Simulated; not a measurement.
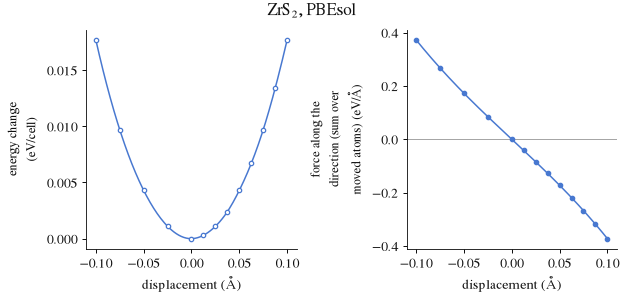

The picture above shows the energy change and force along the direction (sum over moved atoms) against displacement for ZrS₂, space group P-3m1 (No. 164).

The given structure:
```
CELL_PARAMETERS angstrom
3.63000 0.00000 0.00000
-1.81500 3.14367 0.00000
0.00000 0.00000 5.85000
ATOMIC_POSITIONS crystal
Zr 0.00000 0.00000 0.00000
S 0.33333 0.66667 0.24920
S 0.66667 0.33333 0.75080
```

How it was computed, with an electronic-structure code: all atoms of one element of a crystal moved along a line, all else fixed, by plane-wave density functional theory with PAW datasets, free energies less that of the undisturbed cell; scalar-relativistic. Level: PBEsol, no spin polarisation.

wave cutoff 420 eV; k mesh 12×12×6; occupations Gaussian; smearing width 0.05 eV; k shift (0, 0, 0) (mesh steps); start as given; moved element S; direction (0, 1, 0) (Cartesian unit vector).

The points at displacement −0.075, −0.025, 0.05 and 0.1 follow from computed ones by symmetry.

**Where is the energy change lowest, and are there other minima?**

The lowest computed point is at displacement 0.0000 Å (0.0000 eV/cell), and no other minimum shows.

**How does the force along the direction (sum over moved atoms) vary with displacement?**

It falls from 0.3729 eV/Å at displacement −0.1000 Å to −0.3729 eV/Å at 0.1000 Å, and changes sign near 0.000 Å.

**What does the calculation give for the harmonic force constant k (E = k x²/2 near the start)?**

3.35 eV/Å².

Note: reference crystal is not relaxed.

Run times: 9 of the runs behind this (PBEsol single point; inputs of 3 atoms) took 15 to 51 s of wall time each (median 43 s), on one thread of Intel Xeon at 2.5 GHz (Skylake/Cascade Lake). Launch command: `dft run input.yaml --threads 1 --pin off --max-ram 2560MiB --backend cpu --events-out ev --progress --plain --runs-dir out`. The hosts were shared, and the program was a development build.
